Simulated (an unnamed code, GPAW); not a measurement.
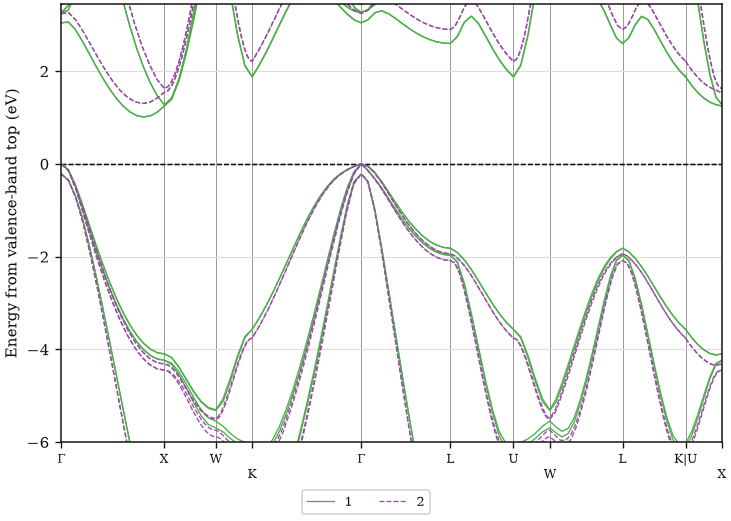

Band structures of zincblende BAs, space group F-43m (No. 216), 2 atoms in the primitive cell (cubic a = 4.777 Å), by two methods on the same cell. Each is counted from its own valence-band top.

Which curve is which? The methods: SOGGA+SOC (GPAW), r2SCAN+SOC (unnamed code).

Answer. 1 is SOGGA+SOC (GPAW); 2 is r2SCAN+SOC (unnamed code). SOGGA+SOC (GPAW) gives a gap of 1.01 eV along the path and r2SCAN+SOC (unnamed code) gives a gap of 1.30 eV along the path.

Settings. SOGGA+SOC (GPAW): PAW data sets generated in the run's folder for this functional, spin-orbit coupling, no magnetisation, 8×8×8 k mesh, 800 eV cutoff, Fermi-Dirac smearing of 0.05 eV (GPAW). r2SCAN+SOC (unnamed code): unnamed-code PAW, spin-orbit coupling, no magnetisation, 7×7×7 k mesh, 500 eV cutoff, Fermi-Dirac smearing of 0.05 eV (unnamed code).

The two runs differ in program as well. LDA, GGA and most meta-GGA functionals understate gaps. r2SCAN+SOC (unnamed code): the PAW data sets were made with another functional. SOGGA+SOC (GPAW): spin-orbit coupling was added after a scalar SCF, so levels and gaps hold it while energy, forces, pressure and moments don't. SOGGA+SOC (GPAW): this program's spin-orbit splittings come out too wide for heavy elements.

Wall time with 2 atoms in the input: r2SCAN band structure with spin-orbit coupling in the unnamed code, 22 s on 2 threads of Intel Xeon at 2.7 GHz. Time covers all that its run computed. The hosts were shared, so the times are rough. The unnamed code was a development build.
